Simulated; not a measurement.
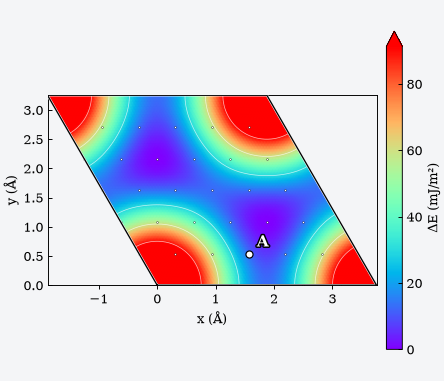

A bilayer of two ZrSe₂ sheets (1T type), the upper one turned by 180 degrees about the normal (6 atoms in the cell). 
- The upper layer of a bilayer is slid over the lower one; relaxed at each slide: nothing; the origin of the map has Se4 above Se3; the distance between the facing planes is held at 3.16 Å.
- Places are given modulo a cell vector. The map is drawn in real space over the plane of the slide.
- The grid has 6 × 6 points; 7 points were computed and 29 follow by symmetry.
- All energies are given in mJ/m² relative to the lowest grid point.
- At a held distance the lowest stacking need not be the one that binds best once the distance relaxes.
- These are results of an electronic-structure code, DFT PBE+D3(BJ), scalar-relativistic, plane waves, PAW, not measurements. Settings: cutoff 420 eV, k-mesh 9×9×1, gaussian smearing 0.05 eV, no spin polarisation.

Drawn: a smooth colour map with a few white contour lines, dots at the grid points, the outline of one cell of the plane, one colour for all values above the top of the scale, the point A. Between grid points the surface is interpolated.

Which way does the force act at A, and how strong is it?

A, at (3/6, 1/6) of the cell vectors, is not a stationary point. The computed force is 0.035 eV/Å in the plane, pointing up and right in the picture (components 0.031 and 0.017 eV/Å, for the cell of 12.21 Å², or 46 mJ/m² for each Å).

PAW datasets: the set soft_1.

The run behind this (6 atoms in its input) needed 6 min on 2 threads of Intel Xeon at 2.5 GHz (Skylake/Cascade Lake). Launch command: `dft run input.yaml --threads 2 --pin off --max-ram 6144MiB --backend cpu --events-out ev --progress --plain --runs-dir out`. The host was shared with other jobs. The program was a development build.
